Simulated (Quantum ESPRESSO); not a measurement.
## Single-point calculation of InP

The run: single-point calculation of InP (F-43m, 2 atoms in the cell). Method and program: Kohn-Sham DFT of a periodic cell, PBE, PseudoDojo 0.5 SR PBE standard, no spin polarisation (Quantum ESPRESSO 7.5).

The structure derives from an entry of the Crystallography Open Database. The volume is scaled by 0.94.

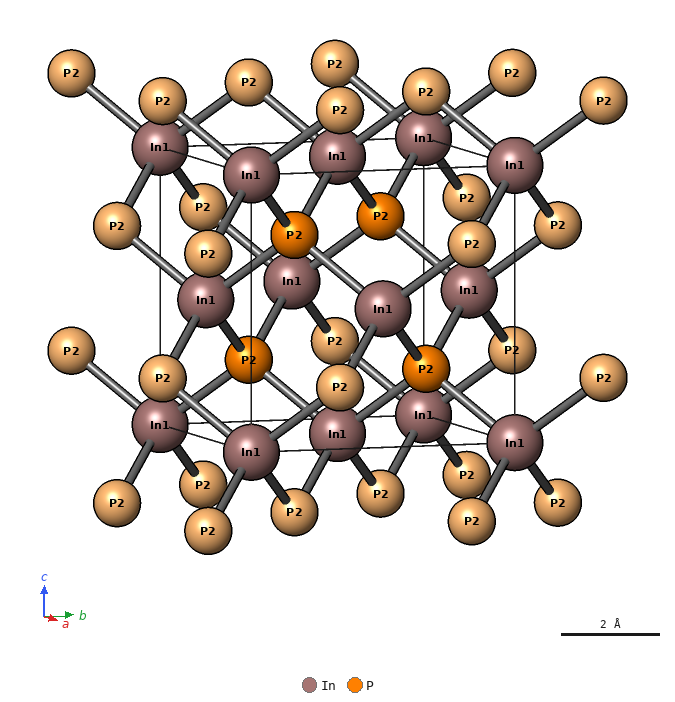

Fig. 1: The input geometry (ball-and-stick view of the cell 4 times as large as that of the calculation, set on its symmetry axes, seen slightly off an axis; neighbours outside the cell are drawn fainter; atoms are numbered from 1 in the order of the input). Near neighbours in the crystal (not all of them lie inside the picture): In has 4 P at 2.49 Å; P has 4 In at 2.49 Å.

The input:
```
&CONTROL
  calculation = 'scf'
  prefix = 'pwscf'
  outdir = './tmp'
  pseudo_dir = './pseudo'
  tprnfor = .true.
  tstress = .true.
  disk_io = 'nowf'
/
&SYSTEM
  ibrav = 0
  nat = 2
  ntyp = 2
  ecutwfc = 70
  nbnd = 15
  occupations = 'smearing'
  smearing = 'fd'
  degauss = 0.00367493
/
&ELECTRONS
  conv_thr = 4d-10
  electron_maxstep = 120
  mixing_beta = 0.5
/
ATOMIC_SPECIES
In   114.8180 In.upf
P     30.9738 P.upf
CELL_PARAMETERS angstrom
   0.0000000000    2.8706770916    2.8706770916
   2.8706770916    0.0000000000    2.8706770916
   2.8706770916    2.8706770916    0.0000000000
ATOMIC_POSITIONS crystal
In     0.0000000000    0.0000000000    0.0000000000
P      0.7500000000    0.7500000000    0.7500000000
K_POINTS automatic
8 8 8 0 0 0
```

Hardware: 1 thread of Intel Xeon (Granite Rapids), 64 GiB of memory available, shared host.

Command:
```bash
OMP_NUM_THREADS=1 pw.x -in pw.in > pw.out
```

The program's output:
```
This program is part of the open-source Quantum ESPRESSO suite
     for quantum simulation of materials; please cite
         "P. Giannozzi et al., J. Phys.:Condens. Matter 21 395502 (2009);
         "P. Giannozzi et al., J. Phys.:Condens. Matter 29 465901 (2017);
         "P. Giannozzi et al., J. Chem. Phys. 152 154105 (2020);
          URL
     in publications or presentations arising from this work. More details at

     Message from routine setup:
     using ibrav=0 with symmetry is DISCOURAGED, use correct ibrav instead

     G-vector sticks info
     --------------------
     sticks:   dense  smooth     PW     G-vecs:    dense   smooth      PW
     Sum        1135    1135    337                25125    25125    4015

     Using Slab Decomposition

     bravais-lattice index     =            0
     lattice parameter (alat)  =       7.6718  a.u.
     unit-cell volume          =     319.2858 (a.u.)^3
     number of atoms/cell      =            2
     number of atomic types    =            2
     number of electrons       =        18.00
     number of Kohn-Sham states=           15
     kinetic-energy cutoff     =      70.0000  Ry
     charge density cutoff     =     280.0000  Ry
     scf convergence threshold =      4.0E-10
     mixing beta               =       0.5000
     number of iterations used =            8  plain     mixing
     Exchange-correlation= PBE
                           (   1   4   3   4   0   0   0)

     celldm(1)=   7.671817  celldm(2)=   0.000000  celldm(3)=   0.000000
     celldm(4)=   0.000000  celldm(5)=   0.000000  celldm(6)=   0.000000

     crystal axes: (cart. coord. in units of alat)
               a(1) = (   0.000000   0.707107   0.707107 )
               a(2) = (   0.707107   0.000000   0.707107 )
               a(3) = (   0.707107   0.707107   0.000000 )

     reciprocal axes: (cart. coord. in units 2 pi/alat)
               b(1) = ( -0.707107  0.707107  0.707107 )
               b(2) = (  0.707107 -0.707107  0.707107 )
               b(3) = (  0.707107  0.707107 -0.707107 )

     PseudoPot. # 1 for In read from file:
     In.upf
     Pseudo is Norm-conserving + core correction, Zval = 13.0
     Generated using ONCVPSP code by D. R. Hamann
     Using radial grid of 1964 points,  6 beta functions with:
                l(1) =   0
                l(2) =   0
                l(3) =   1
                l(4) =   1
                l(5) =   2
                l(6) =   2

     PseudoPot. # 2 for P  read from file:
     P.upf
     Pseudo is Norm-conserving + core correction, Zval =  5.0
     Generated using ONCVPSP code by D. R. Hamann
     Using radial grid of 1298 points,  6 beta functions with:
                l(1) =   0
                l(2) =   0
                l(3) =   1
                l(4) =   1
                l(5) =   2
                l(6) =   2

     atomic species   valence    mass     pseudopotential
     In               13.00   114.81800     In( 1.00)
     P                 5.00    30.97380     P ( 1.00)

     24 Sym. Ops. (no inversion) found

   Cartesian axes

     site n.     atom                  positions (alat units)
         1        In     tau(   1) = (   0.0000000   0.0000000   0.0000000  )
         2        P      tau(   2) = (   1.0606602   1.0606602   1.0606602  )

     number of k points=    29  Fermi-Dirac smearing, width (Ry)=  0.0037
                       cart. coord. in units 2pi/alat
        k(    1) = (   0.0000000   0.0000000   0.0000000), wk =   0.0039062
        k(    2) = (   0.0883883   0.0883883  -0.0883883), wk =   0.0312500
        k(    3) = (   0.1767767   0.1767767  -0.1767767), wk =   0.0312500
        k(    4) = (   0.2651650   0.2651650  -0.2651650), wk =   0.0312500
        k(    5) = (  -0.3535534  -0.3535534   0.3535534), wk =   0.0156250
        k(    6) = (   0.1767767   0.0000000   0.0000000), wk =   0.0234375
        k(    7) = (   0.2651650   0.0883883  -0.0883883), wk =   0.0937500
        k(    8) = (   0.3535534   0.1767767  -0.1767767), wk =   0.0937500
        k(    9) = (  -0.2651650  -0.4419417   0.4419417), wk =   0.0937500
        k(   10) = (  -0.1767767  -0.3535534   0.3535534), wk =   0.0937500
        k(   11) = (  -0.0883883  -0.2651650   0.2651650), wk =   0.0937500
        k(   12) = (   0.0000000  -0.1767767   0.1767767), wk =   0.0468750
        k(   13) = (   0.3535534   0.0000000   0.0000000), wk =   0.0234375
        k(   14) = (   0.4419417   0.0883883  -0.0883883), wk =   0.0937500
        k(   15) = (  -0.1767767  -0.5303301   0.5303301), wk =   0.0937500
        k(   16) = (  -0.0883883  -0.4419417   0.4419417), wk =   0.0937500
        k(   17) = (   0.0000000  -0.3535534   0.3535534), wk =   0.0468750
        k(   18) = (   0.5303301  -0.0000000   0.0000000), wk =   0.0234375
        k(   19) = (  -0.0883883  -0.6187184   0.6187184), wk =   0.0937500
        k(   20) = (   0.0000000  -0.5303301   0.5303301), wk =   0.0468750
        k(   21) = (  -0.7071068   0.0000000   0.0000000), wk =   0.0117188
        k(   22) = (   0.3535534   0.1767767   0.0000000), wk =   0.0937500
        k(   23) = (  -0.2651650  -0.4419417   0.6187184), wk =   0.1875000
        k(   24) = (  -0.1767767  -0.3535534   0.5303301), wk =   0.0937500
        k(   25) = (  -0.1767767  -0.5303301   0.7071068), wk =   0.0937500
        k(   26) = (  -0.0883883  -0.4419417   0.6187184), wk =   0.1875000
        k(   27) = (   0.0000000  -0.3535534   0.5303301), wk =   0.0937500
        k(   28) = (  -0.7071068   0.1767767  -0.0000000), wk =   0.0468750
        k(   29) = (  -0.7071068   0.3535534   0.0000000), wk =   0.0234375

     Dense  grid:    25125 G-vectors     FFT dimensions: (  45,  45,  45)

     Initial potential from superposition of free atoms

     starting charge      17.9960, renormalised to      18.0000
     Starting wfcs are   13 randomized atomic wfcs +    2 random wfcs

     Self-consistent Calculation

     iteration #  1     ecut=    70.00 Ry     beta= 0.50
     Davidson diagonalization with overlap
     ethr =  1.00E-02,  avg # of iterations =  4.9

     Threshold (ethr) on eigenvalues was too large:
     Diagonalizing with lowered threshold

     Davidson diagonalization with overlap
     ethr =  6.15E-04,  avg # of iterations =  1.7

     total energy              =    -146.75625275 Ry
     estimated scf accuracy    <       0.10833685 Ry

     iteration #  2     ecut=    70.00 Ry     beta= 0.50
     Davidson diagonalization with overlap
     ethr =  6.02E-04,  avg # of iterations =  2.2

     total energy              =    -146.77873975 Ry
     estimated scf accuracy    <       0.00613903 Ry

     iteration #  3     ecut=    70.00 Ry     beta= 0.50
     Davidson diagonalization with overlap
     ethr =  3.41E-05,  avg # of iterations =  5.9

     total energy              =    -146.77919080 Ry
     estimated scf accuracy    <       0.00124971 Ry

     iteration #  4     ecut=    70.00 Ry     beta= 0.50
     Davidson diagonalization with overlap
     ethr =  6.94E-06,  avg # of iterations =  2.2

     total energy              =    -146.77924518 Ry
     estimated scf accuracy    <       0.00002224 Ry

     iteration #  5     ecut=    70.00 Ry     beta= 0.50
     Davidson diagonalization with overlap
     ethr =  1.24E-07,  avg # of iterations =  4.3

     total energy              =    -146.77925820 Ry
     estimated scf accuracy    <       0.00000204 Ry

     iteration #  6     ecut=    70.00 Ry     beta= 0.50
     Davidson diagonalization with overlap
     ethr =  1.13E-08,  avg # of iterations =  2.2

     total energy              =    -146.77925877 Ry
     estimated scf accuracy    <       0.00000013 Ry

     iteration #  7     ecut=    70.00 Ry     beta= 0.50
     Davidson diagonalization with overlap
     ethr =  7.41E-10,  avg # of iterations =  2.5

     total energy              =    -146.77925881 Ry
     estimated scf accuracy    <       0.00000001 Ry

     iteration #  8     ecut=    70.00 Ry     beta= 0.50
     Davidson diagonalization with overlap
     ethr =  6.32E-11,  avg # of iterations =  3.4

     total energy              =    -146.77925882 Ry
     estimated scf accuracy    <          1.7E-09 Ry

     iteration #  9     ecut=    70.00 Ry     beta= 0.50
     Davidson diagonalization with overlap
     ethr =  9.72E-12,  avg # of iterations =  2.5

     End of self-consistent calculation

          k = 0.0000 0.0000 0.0000 (  3143 PWs)   bands (ev):

    -6.4260  -6.4260  -6.4260  -6.2437  -6.2437  -3.9951   7.9657   7.9657
     7.9657   9.0148  12.0498  12.0498  12.0498  16.8505  17.4735

          k = 0.0884 0.0884-0.0884 (  3164 PWs)   bands (ev):

    -6.4503  -6.4169  -6.4169  -6.2436  -6.2436  -3.7988   6.4245   7.7590
     7.7590   9.8730  12.2666  12.3498  12.3498  16.8169  16.8170

          k = 0.1768 0.1768-0.1768 (  3167 PWs)   bands (ev):

    -6.5047  -6.3977  -6.3977  -6.2405  -6.2405  -3.2494   4.3933   7.3518
     7.3518   9.9383  12.7909  12.7909  13.4780  16.6000  16.6001

          k = 0.2652 0.2652-0.2652 (  3160 PWs)   bands (ev):

    -6.5544  -6.3834  -6.3834  -6.2321  -6.2321  -2.5031   2.6680   7.0228
     7.0228   9.7095  12.8333  12.8333  14.8260  17.1229  17.5981

          k =-0.3536-0.3536 0.3536 (  3142 PWs)   bands (ev):

    -6.5740  -6.3791  -6.3791  -6.2268  -6.2268  -2.0639   1.8900   6.9016
     6.9016   9.6140  12.7717  12.7717  15.2019  17.7742  18.7595

          k = 0.1768 0.0000 0.0000 (  3163 PWs)   bands (ev):

    -6.4672  -6.4081  -6.4081  -6.2514  -6.2374  -3.7344   6.4664   7.3920
     7.3920  10.4332  11.3882  12.8439  12.8439  15.7863  17.6171

          k = 0.2652 0.0884-0.0884 (  3161 PWs)   bands (ev):

    -6.5108  -6.3916  -6.3877  -6.2569  -6.2312  -3.3036   4.9291   6.9330
     6.9710  10.7794  11.5819  13.4022  13.4807  15.5766  17.5035

          k = 0.3536 0.1768-0.1768 (  3146 PWs)   bands (ev):

    -6.5541  -6.3792  -6.3712  -6.2525  -6.2248  -2.6083   3.2029   6.4439
     6.6423  10.5761  12.2899  13.5862  13.8904  16.7664  18.1619

          k =-0.2652-0.4419 0.4419 (  3158 PWs)   bands (ev):

    -6.5777  -6.3743  -6.3659  -6.2402  -6.2247  -1.9944   2.0757   6.0399
     6.6211  10.4538  12.3737  13.3400  15.1869  17.3777  18.7860

          k =-0.1768-0.3536 0.3536 (  3162 PWs)   bands (ev):

    -6.5700  -6.3751  -6.3705  -6.2356  -6.2321  -2.1497   2.3402   5.9002
     6.8703  10.5046  12.5479  13.1439  15.0386  17.2426  17.8007

          k =-0.0884-0.2652 0.2652 (  3152 PWs)   bands (ev):

    -6.5340  -6.3857  -6.3823  -6.2473  -6.2331  -2.8585   3.7461   6.1018
     7.3021  10.6776  12.7886  12.9391  13.6284  15.9861  17.8766

          k = 0.0000-0.1768 0.1768 (  3160 PWs)   bands (ev):

    -6.4858  -6.4065  -6.3983  -6.2490  -6.2378  -3.4848   5.3803   6.7742
     7.7067  10.5509  12.1793  12.4982  13.2186  15.9354  16.9684

          k = 0.3536 0.0000 0.0000 (  3178 PWs)   bands (ev):

    -6.5516  -6.3638  -6.3638  -6.2735  -6.2222  -3.0087   4.5853   6.4163
     6.4163  10.3904  11.2664  14.5052  14.5052  15.0237  18.0171

          k = 0.4419 0.0884-0.0884 (  3156 PWs)   bands (ev):

    -6.5866  -6.3483  -6.3430  -6.2794  -6.2155  -2.4261   3.4351   5.7660
     6.0869  10.4299  11.4208  14.2879  15.0109  16.7467  18.5137

          k =-0.1768-0.5303 0.5303 (  3168 PWs)   bands (ev):

    -6.5998  -6.3511  -6.3353  -6.2693  -6.2177  -1.7879   2.3929   5.0179
     6.0606  10.5205  12.4935  14.2851  14.7523  17.7721  18.8812

          k =-0.0884-0.4419 0.4419 (  3171 PWs)   bands (ev):

    -6.5907  -6.3608  -6.3412  -6.2521  -6.2318  -1.6737   2.2434   4.6182
     6.3438  10.7575  13.0313  14.3007  14.9879  16.8644  17.3008

          k = 0.0000-0.3536 0.3536 (  3150 PWs)   bands (ev):

    -6.5661  -6.3706  -6.3606  -6.2455  -6.2379  -2.2284   3.0088   4.8839
     6.8400  11.1083  13.1230  13.6871  13.7095  16.0998  18.6707

          k = 0.5303-0.0000 0.0000 (  3162 PWs)   bands (ev):

    -6.6227  -6.3177  -6.3177  -6.2985  -6.2070  -1.9956   2.8439   5.6905
     5.6905   9.7817  10.6112  16.4491  16.4491  16.4932  18.5345

          k =-0.0884-0.6187 0.6187 (  3166 PWs)   bands (ev):

    -6.6336  -6.3183  -6.3079  -6.2945  -6.2068  -1.5002   2.2004   5.0523
     5.6007   9.9825  10.9333  16.0965  16.5571  17.9933  18.9934

          k = 0.0000-0.5303 0.5303 (  3180 PWs)   bands (ev):

    -6.6173  -6.3376  -6.3160  -6.2775  -6.2190  -1.3441   2.0901   4.3528
     5.8446  10.2855  12.4785  15.6476  15.6862  16.6033  17.9794

          k =-0.7071 0.0000 0.0000 (  3138 PWs)   bands (ev):

    -6.6495  -6.3094  -6.2980  -6.2980  -6.2006  -1.3413   1.9348   5.4299
     5.4299   9.6166  10.2155  17.6052  17.9583  17.9583  18.8076

          k = 0.3536 0.1768 0.0000 (  3151 PWs)   bands (ev):

    -6.5499  -6.3742  -6.3664  -6.2633  -6.2252  -2.7944   3.9622   5.7956
     6.7986  11.3529  11.5603  13.2133  14.3014  15.9031  18.3237

          k =-0.2652-0.4419 0.6187 (  3156 PWs)   bands (ev):

    -6.5786  -6.3678  -6.3488  -6.2584  -6.2248  -2.1076   2.7514   5.2011
     6.3762  11.3425  12.1980  13.3270  14.8203  16.7757  19.0932

          k =-0.1768-0.3536 0.5303 (  3152 PWs)   bands (ev):

    -6.5891  -6.3671  -6.3428  -6.2508  -6.2278  -1.7124   2.1246   5.0565
     6.1735  11.3169  12.1093  13.9839  15.3751  16.6100  18.8630

          k =-0.1768-0.5303 0.7071 (  3163 PWs)   bands (ev):

    -6.6091  -6.3405  -6.3232  -6.2822  -6.2138  -1.8585   2.6827   5.1487
     5.6627  10.8144  11.3813  14.1581  16.4743  16.8787  19.5773

          k =-0.0884-0.4419 0.6187 (  3160 PWs)   bands (ev):

    -6.6096  -6.3493  -6.3169  -6.2716  -6.2219  -1.4150   2.1801   4.5641
     5.4927  11.1667  12.5123  13.9183  15.6176  17.1303  19.3710

          k = 0.0000-0.3536 0.5303 (  3144 PWs)   bands (ev):

    -6.5968  -6.3603  -6.3255  -6.2610  -6.2297  -1.5602   2.3339   4.4311
     5.8289  11.5263  12.8890  13.3761  15.6530  16.4673  18.1015

          k =-0.7071 0.1768-0.0000 (  3176 PWs)   bands (ev):

    -6.6317  -6.3236  -6.3101  -6.2857  -6.2107  -1.2906   2.0130   5.0669
     5.0681  10.5992  11.1246  15.8502  15.9346  18.4742  19.3390

          k =-0.7071 0.3536 0.0000 (  3156 PWs)   bands (ev):

    -6.6105  -6.3524  -6.3104  -6.2689  -6.2257  -1.2384   2.1021   4.7440
     4.7664  12.2621  12.5966  13.6891  14.1693  18.6383  19.4585

     the Fermi energy is     8.5203 ev

!    total energy              =    -146.77925882 Ry
     estimated scf accuracy    <          2.6E-10 Ry
     smearing contrib. (-TS)   =      -0.00000002 Ry
     internal energy E=F+TS    =    -146.77925880 Ry

     The total energy is F=E-TS. E is the sum of the following terms:
     one-electron contribution =     -46.73532544 Ry
     hartree contribution      =      35.84008134 Ry
     xc contribution           =     -44.29389986 Ry
     ewald contribution        =     -91.59011484 Ry

     convergence has been achieved in   9 iterations

     Forces acting on atoms (cartesian axes, Ry/au):

     atom    1 type  1   force =     0.00000000   -0.00000000    0.00000000
     atom    2 type  2   force =     0.00000000    0.00000000   -0.00000000

     Total force =     0.000000     Total SCF correction =     0.000000

     Computing stress (Cartesian axis) and pressure

          total   stress  (Ry/bohr**3)                   (kbar)     P=       87.12
   0.00059225  -0.00000000  -0.00000000           87.12       -0.00       -0.00
  -0.00000000   0.00059225  -0.00000000           -0.00       87.12       -0.00
   0.00000000  -0.00000000   0.00059225            0.00       -0.00       87.12

=------------------------------------------------------------------------------=
   JOB DONE.
=------------------------------------------------------------------------------=
```

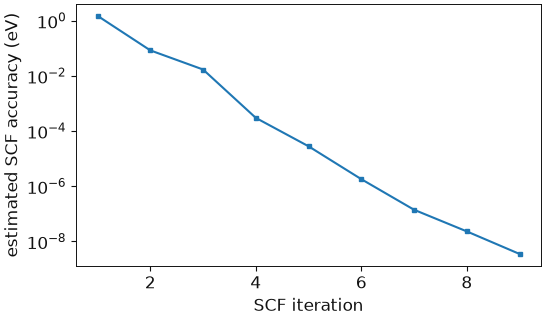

Fig. 2: Convergence of the self-consistent field: estimated SCF accuracy against the iteration. The field takes 9 iterations in all.

Key numbers:

- outcome: converged
- space group (tolerance 0.01 Å): F-43m (216)
- electrons treated: 18
- free energy: −1997.0336 eV
- Fermi energy: 8.520 eV
- gap on the k-point mesh: 1.05 eV
- pressure: 8.71 GPa
- largest force (length of the vector): under 0.001 eV/Å
- wall time: 23 s
- peak memory: 0.07 GiB

Notes:

The cell is under a pressure of 8.7 GPa at this level, so it is not at its volume of zero pressure.
